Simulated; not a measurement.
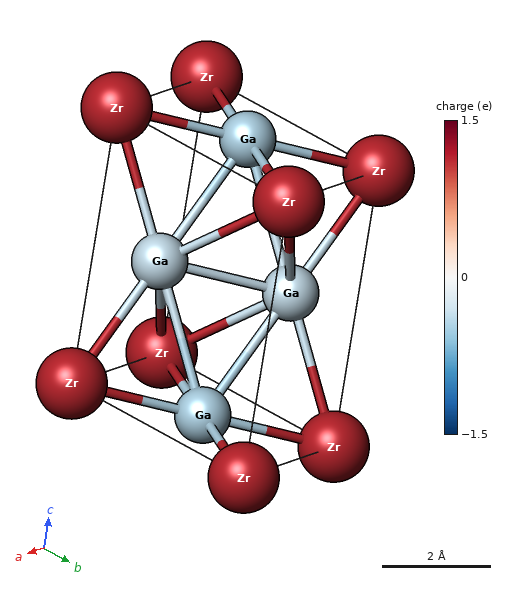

A ball-and-stick rendering, viewed slightly off an axis. The parallelepiped is the cell (the run's own, in a reduced setting). The atoms of this ZrGa3 cell are coloured by their Bader charge.

Level of theory and settings: DFT PBEsol, scalar-relativistic, plane waves, PAW, an energy cutoff of 420 eV, k-points about 0.16 Å⁻¹ apart, Gaussian smearing of 0.1 eV, no spin polarisation.

Question: Which atoms are positive and which negative?

Answer: Most positive: Zr; most negative: Ga. Charges: about Zr +1.1 e; Ga -0.4 to -0.3 e.

The initial geometry was a structure as deposited in the Crystallography Open Database. Earlier steps of the study, as a rule a relaxation of our own, may have changed the cell and positions, so they can lie some per cent off the listed ones. It was the input of a calculation with the program.

A run of the PBEsol single point behind this (4 atoms in its input) took 2.3 min (wall time) on one thread of Arm Neoverse V1, with a peak memory of 1.1 GiB. The host was shared with other jobs. The program was a development build.
